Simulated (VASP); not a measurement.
Input structure:

```yaml
crystal:
  lattice:
    - [4.11870, 0.00000, 0.00000]
    - [0.00000, 4.11870, 0.00000]
    - [0.00000, 0.00000, 4.11870]
  atoms:
    - { symbol: Cu, position: [0.25000, 0.25000, 0.75000] }
    - { symbol: Cu, position: [0.75000, 0.25000, 0.25000] }
    - { symbol: Cu, position: [0.25000, 0.75000, 0.25000] }
    - { symbol: Cu, position: [0.75000, 0.75000, 0.75000] }
    - { symbol: O, position: [0.50000, 0.50000, 0.50000] }
    - { symbol: O, position: [0.00000, 0.00000, 0.00000] }
```

**Interpret the file: composition, symmetry and coordination.**

The stoichiometry is Cu₂O. The lattice is primitive cubic and the space group Pn-3m (No. 224). This arrangement goes by the name cuprite (Cu₂O) type. In the cell are 4 Cu, 2 O, which makes 2 formula units. Each Cu atom is coordinated by two O in a linear arrangement at 1.78 Å. Each O has four Cu in a tetrahedral arrangement at 1.78 Å. The bonds build a three-dimensional framework.

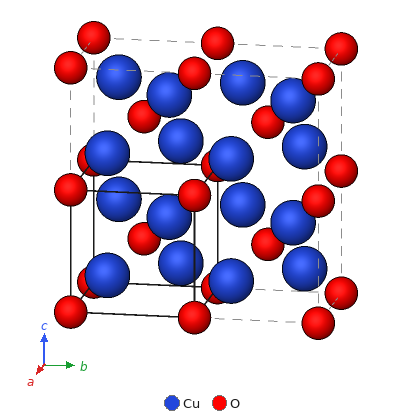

View slightly off an axis, drawn as a spheres-only model. Solid lines give the conventional unit cell, repeated here 1×2×2 times.

It goes back to a structure listed in the Materials Project. The cell was then strained or its atoms displaced on purpose. A calculation with VASP used it as input.

At this level of theory the cell isn't at rest (compressed, at 16 GPa), so its distances can differ from those at equilibrium, the more so the softer the solid.

Run time: the r2SCAN single point behind this (6 atoms in its input) took 2.7 min of wall time on one MPI rank of Intel Xeon Platinum 8488C. The command was `mpirun -np 1 vasp_std`. The host was shared with other jobs, which can slow a run.
